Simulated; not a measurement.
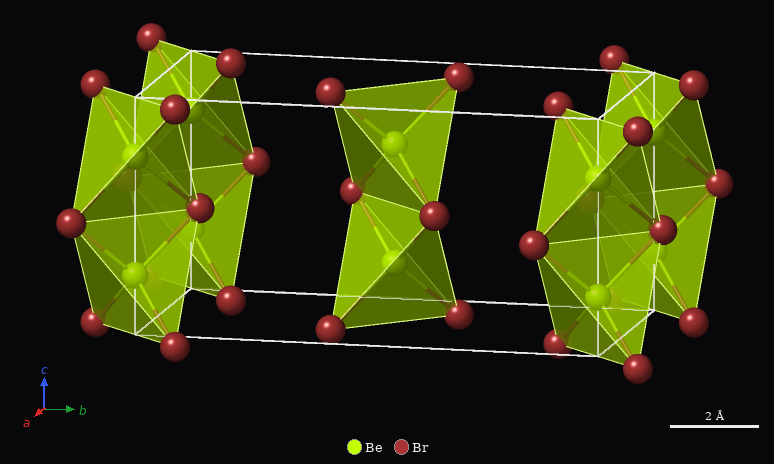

The figure gives a polyhedral picture of the atoms, viewed slightly off an axis. Lines trace the edges of the conventional unit cell. Some neighbours outside the box are added.

BeBr₂, space group Ibam (No. 72), a = 5.487 Å, b = 10.855 Å, c = 5.521 Å, α = 90.00°, β = 90.00°, γ = 90.00°. The initial geometry was a structure based on an entry of the Crystallography Open Database. The cell was then strained or its atoms displaced on purpose. It was run through an electronic-structure code as a DFT input.

This one geometry was computed with an electronic-structure code (DFT, plane waves, PAW) at three levels of theory: HSE06, r2SCAN and PBE.

How does the band gap change with the level of theory?

Answer. PBE: a gap of 5.28 eV, indirect; r2SCAN: a gap of 5.98 eV, indirect; HSE06: a gap of 6.53 eV, indirect.

Collect the results in a table.

Answer.
| level | cutoff (eV) | k-mesh of the run's cell | gap (eV) | pressure (GPa) |
| --- | --- | --- | --- | --- |
| HSE06 | 420 | 4×4×4 | 6.53 | 0.2 |
| r2SCAN | 500 | 6×6×6 | 5.98 | 0.2 |
| PBE | 420 | 6×6×6 | 5.28 | 1.0 |

Gaps are taken on the k-mesh, the band path or extra points of each run.

Wall time of the runs with 6 atoms in the input: PBE single point, 3.6 s; r2SCAN single point, 8.7 s; HSE06 single point, 1.7 min. They ran on 4 threads of Arm Neoverse V1. The times give a sense of scale, and aren't a controlled comparison. The hosts were shared, so the times are rough. The program was a development build.
